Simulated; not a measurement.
**TiO₂: density, localisation and related maps**

The calculation's input:

```
crystal:
  lattice:
    - [-2.97316, 3.287369, 3.287402]
    - [2.97316, -3.287369, 3.287402]
    - [2.97316, 3.287369, -3.287402]
  atoms:
    - { symbol: Ti, position: [0.0, 0.5, 0.0] }
    - { symbol: Ti, position: [0.0, 0.0, 0.5] }
    - { symbol: Ti, position: [0.495245, 0.245245, 0.25] }
    - { symbol: Ti, position: [0.504755, 0.754755, 0.75] }
    - { symbol: O, position: [0.695081, 0.69523, 0.500149] }
    - { symbol: O, position: [0.695081, 0.194932, 0.999851] }
    - { symbol: O, position: [0.804516, 0.749617, 0.054899] }
    - { symbol: O, position: [0.194718, 0.749617, 0.445101] }
    - { symbol: O, position: [0.805282, 0.250383, 0.554899] }
    - { symbol: O, position: [0.304919, 0.805068, 0.000149] }
    - { symbol: O, position: [0.195484, 0.250383, 0.945101] }
    - { symbol: O, position: [0.304919, 0.30477, 0.499851] }
hamiltonian:
  xc: pbe
  pseudopotentials: { kind: paw }
kpoints:
  mp_grid: { grid: [6, 6, 6] }
scf:
  occupations: { method: fermi_dirac, width: 0.05 }
basis:
  ecutwfc: "800 eV"
output:
  forces: true
  stress: true
  eigenvalues: true
  write_density: true
  write_potential: true
  elf: true
  volumetric_format: npy
```

Launched as:

```sh
dft run input.yaml --threads 4 --pin off --max-ram 11264MiB --backend cpu --events-out ev --progress --plain --runs-dir out
```

Below, planes, directions and counts refer to the conventional cell (a = 5.95 Å, b = 6.57 Å, c = 6.57 Å, α = 90.00°, β = 90.00°, γ = 90.00°).

Space group Imma; a cell that goes back to a database of computed crystals (as listed there, or changed since), not necessarily the ambient phase.

These are results of an electronic-structure code, Kohn-Sham DFT of a periodic cell, PBE, built-in PAW, not measurements.

Core electrons are frozen (PAW), and the valence fields are smoothed inside the atomic spheres.

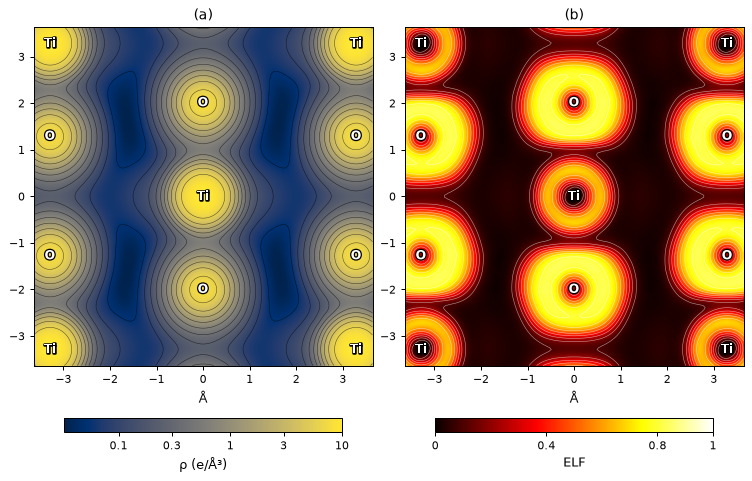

Figure 1. (a) valence charge density (pseudo); (b) ELF on the (100) plane of the conventional cell.

What do the fields say about this system?

Answer.
- The plane passes through Ti and O nuclei.
- Ti–O (2.00 Å): ρ is about 0.62 e/Å³ halfway; the ELF peaks at about 0.85 in the valence shell of O, 0.6 Å from its nucleus, and is about 0.20 at the midpoint; no localised pair shows between them.
- Between the atoms the lowest density in this plane is 0.03 e/Å³.
- The features right at Ti lie inside the PAW spheres, where the map follows smoothed inner orbitals and isn't to be read closely.

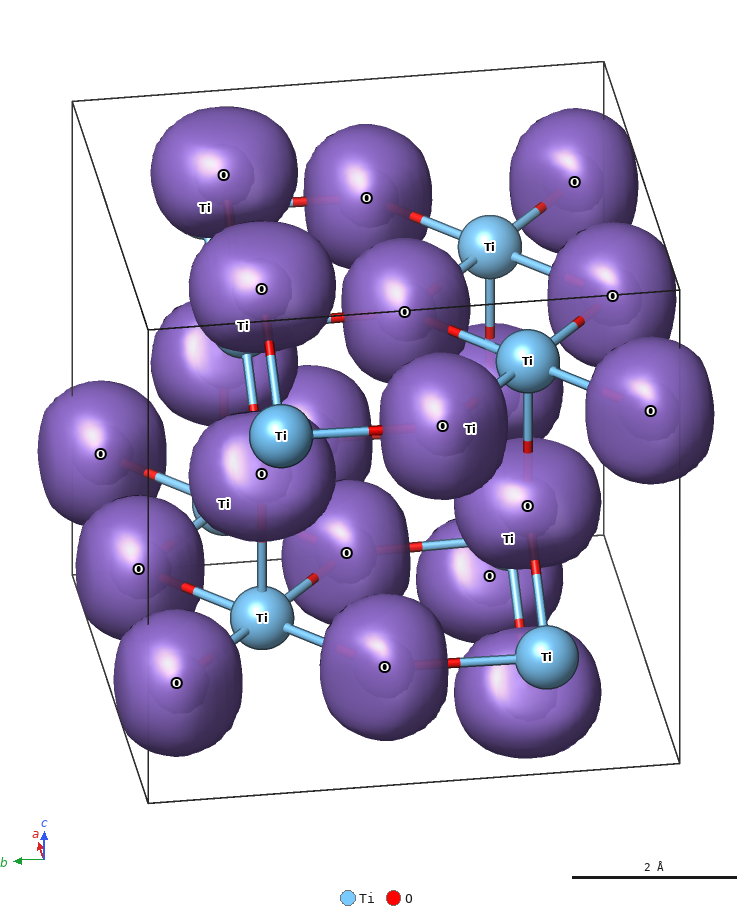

Figure 2. Isosurface of the ELF at 0.7 (purple), seen at an oblique angle. Only the valence region is drawn (cores and ρ < 0.01 e/Å³ removed). Sticks mark near contacts.

Describe the localisation domains.

Answer. At this value the surface marks out 16 regions wrapped around O (the valence shell of each), counted in one cell of 24 atoms. Any copies at cell faces, edges or corners count once. Profiles from the grid: Ti–O (1.94 Å): the ELF peaks at about 0.80 in the valence shell of O, 0.6 Å from its nucleus, and is about 0.20 at the midpoint (no shared electron pair shows on this line). Ti–O (1.98 Å): the ELF peaks at about 0.80 in the valence shell of O, 0.6 Å from its nucleus, and is about 0.20 at the midpoint: no localised pair shows between them.

Does the calculation make it a metal, or give it a gap?

Answer. It is gapped, with a Kohn–Sham gap of 1.8 eV at the computed k-points, an upper bound to the gap of this method.

Run time: the PBE single point behind this (12 atoms in its input) took 16 s of wall time on 4 threads of Arm Neoverse V2, with a peak memory of 1.2 GiB. The host was shared, so the time is rough. The program was a development build.
